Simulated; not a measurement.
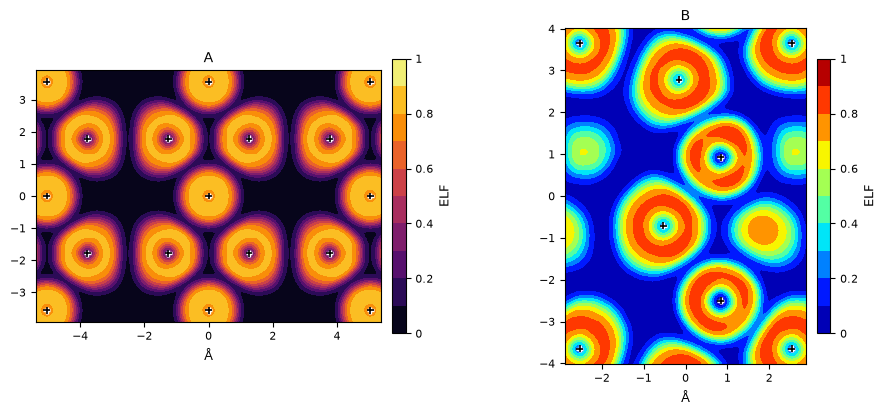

The ELF of 2 systems, each on a plane through atoms (crosses mark nuclei in the plane).

The calculation used Kohn-Sham DFT of a periodic cell, PBE, built-in PAW.

System 1: HfO$_{2}$, the (110) plane of the conventional cell. Space group Fm-3m; computed pressure about 10 GPa in this cell.

```
Hf O
1.0
     5.03417    0.00000    0.00000
     0.00000    5.03417    0.00000
     0.00000    0.00000    5.03417
Hf O
4 8
Direct
  0.00000 0.00000 0.00000
  0.50000 0.50000 0.00000
  0.50000 0.00000 0.50000
  0.00000 0.50000 0.50000
  0.75000 0.25000 0.25000
  0.25000 0.75000 0.25000
  0.25000 0.25000 0.75000
  0.75000 0.75000 0.75000
  0.25000 0.25000 0.25000
  0.75000 0.75000 0.25000
  0.75000 0.25000 0.75000
  0.25000 0.75000 0.75000
```

System 2: ZrO$_{2}$, the (101) plane of the conventional cell. Space group Pca2₁; computed pressure about 6 GPa in this cell.

Which map belongs to which system?

Panel A is system 1, HfO$_{2}$: the plane holds Hf and O. Hf–O (2.18 Å): the ELF peaks at about 0.85 in the valence shell of O, 0.6 Å from its nucleus, and drops to about 0.15 between the two atoms (no localised pair shows between them). Panel B is system 2, ZrO$_{2}$: the plane holds Zr and O. Zr–O (2.05 Å): the ELF peaks at about 0.85 in the valence shell of O, 0.6 Å from its nucleus, and drops to about 0.25 between the two atoms; no localised pair shows between them.

Wall times: PBE cell relaxation (3 atoms), 7.2 s on 2 threads of Arm Neoverse V1; PBE band structure (12 atoms), 32 s on 4 threads of Arm Neoverse V2. Launch command of the longer: `dft run input.yaml --threads 4 --pin off --max-ram 11264MiB --backend cpu --events-out ev --progress --plain --runs-dir out`. Each time covers all that its run computed. The hosts were shared, and the program was a development build.
